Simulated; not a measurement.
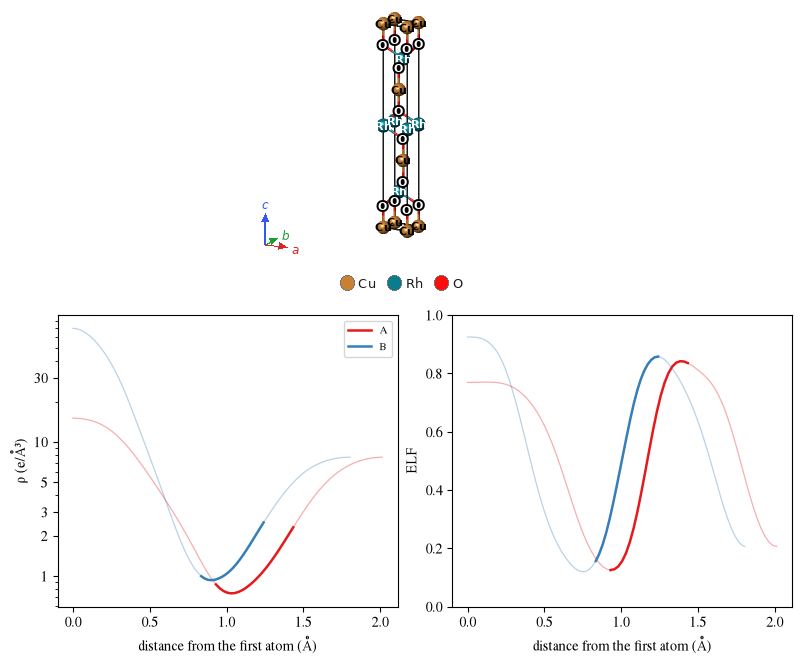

CuRhO2. Valence pseudo-density and electron localisation function along straight lines between neighbouring atoms. Thin, pale parts lie inside the atomic spheres. The structure is drawn too.

Space group R-3m; changed on purpose from its base cell (volume × 0.91, shape and atoms relaxed); computed pressure about 17 GPa in this cell; computed without spin polarisation.

The calculation used DFT PBE, scalar-relativistic, plane waves, PAW.

Core electrons are frozen (PAW), and the valence fields are smoothed inside the atomic spheres.

Which curve belongs to which contact (Cu–O and Rh–O)? The first atom named is at distance zero.

Answer. Curve A: Rh–O (2.01 Å): the density is about 0.75 e/Å³ at the midpoint; the ELF peaks at about 0.85 in the valence shell of O, 0.6 Å from its nucleus, and is about 0.15 at the midpoint. Curve B: Cu–O (1.81 Å): the density is about 0.93 e/Å³ at the midpoint; the ELF peaks at about 0.85 in the valence shell of O, 0.6 Å from its nucleus, and is about 0.25 at the midpoint (no localised pair shows between them).

Cost: the PBE fixed-volume relaxation behind this (4 atoms in its input) took 2.3 min of wall time on one thread of Arm Neoverse N1, with a peak memory of 0.55 GiB. Command: `dft run input.yaml --threads 1 --pin off --max-ram 2560MiB --backend cpu --events-out ev --progress --plain --runs-dir out`. The host was shared, and the program was a development build.
